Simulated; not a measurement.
Consider Zn.

```cif
data_structure
_symmetry_space_group_name_H-M 'P 1'
_symmetry_Int_Tables_number 1
_cell_length_a 2.9712
_cell_length_b 3.0113
_cell_length_c 3.1317
_cell_angle_alpha 90.000
_cell_angle_beta 90.000
_cell_angle_gamma 90.000
_cell_volume 28.02
loop_
_atom_site_label
_atom_site_type_symbol
_atom_site_fract_x
_atom_site_fract_y
_atom_site_fract_z
_atom_site_occupancy
Zn1 Zn 0.00000 0.00000 0.00000 1
Zn2 Zn 0.50000 0.50000 0.50000 1
```

Space group Immm; a structure from a database of computed crystals, not necessarily the ambient phase; changed on purpose from its base cell (normal strain along x -0.0133, normal strain along z +0.0400); computed pressure about −2 GPa in this cell.

Level of theory: DFT LDA, scalar-relativistic, plane waves, PAW.

What will maps of the valence pseudo-density and electron localisation function show?

Zn–Zn (2.63 Å): ρ at the midpoint is about 0.26 e/Å³; the ELF is about 0.30 at the midpoint: no localised pair shows between them.

Does the calculation give a band gap?

It has no gap at the Fermi level at this level of theory.

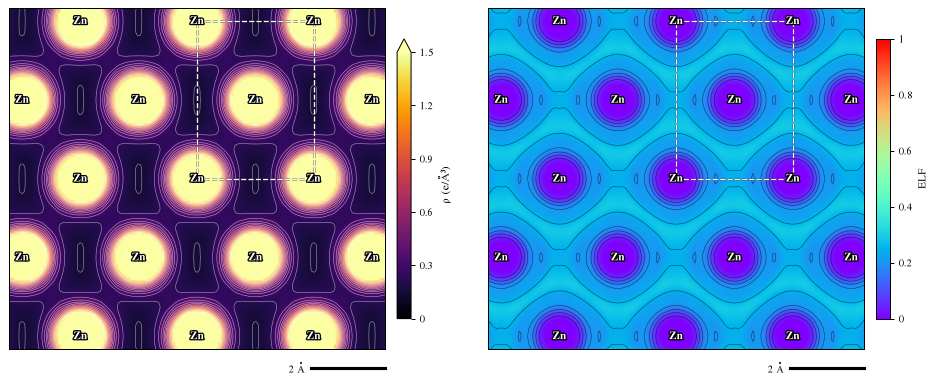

Computed valence pseudo-density and electron localisation function on the (110) plane of the conventional cell, in this order. 

In a PAW calculation such maps are meaningful between the atoms, not at the nuclei.

Time and hardware: the LDA single point behind this needed 30 s of wall time on one thread of Arm Neoverse N1, with a peak memory of 0.48 GiB. Command: `dft run input.yaml --threads 1 --pin off --max-ram 2048MiB --backend cpu --events-out ev --progress --plain --runs-dir out`. The host was shared, so the time is rough. The program was a development build.
